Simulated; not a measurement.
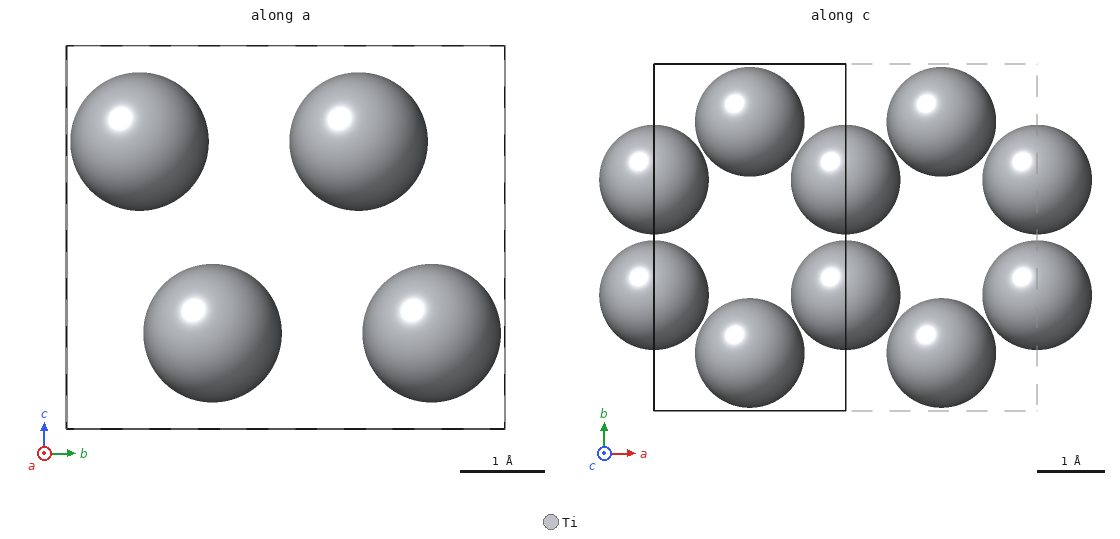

The figure gives a spheres-only picture of the atoms, viewed along the a axis and along the c axis. Solid lines give the conventional unit cell, repeated here 2×1×1 times.

Ti, space group Cmcm (No. 63), a = 2.90 Å, b = 5.25 Å, c = 4.59 Å, α = 90.00°, β = 90.00°, γ = 90.00°.

Run with DFT PBEsol, scalar-relativistic, plane waves, PAW and these settings: 420 eV cutoff, k-points about 0.10 Å⁻¹ apart, Gaussian smearing of 0.15 eV, no spin polarisation.

**Is it conducting or gapped at this level?**

A metal: bands cross the Fermi level.

**Give the pressure and its sign.**

The computed pressure is -4.7 GPa (stretched: it would shrink). The stress isn't hydrostatic: its largest component is 7.9 GPa in size.

The structure was taken from a structure as deposited in the Crystallography Open Database. The cell was then strained or its atoms displaced on purpose. The program was used for an electronic-structure calculation on it.

At this level of theory the run's own cell isn't at rest (stretched, at -5 GPa), so its distances can differ from those at equilibrium, the more so the softer the solid.

Time and hardware: the PBEsol single point behind this (2 atoms in its input) took 16 s (wall time) on one thread of Intel Xeon 6975P-C (Granite Rapids), with a peak memory of 0.89 GiB. The host was shared with other jobs. The program was a development build.
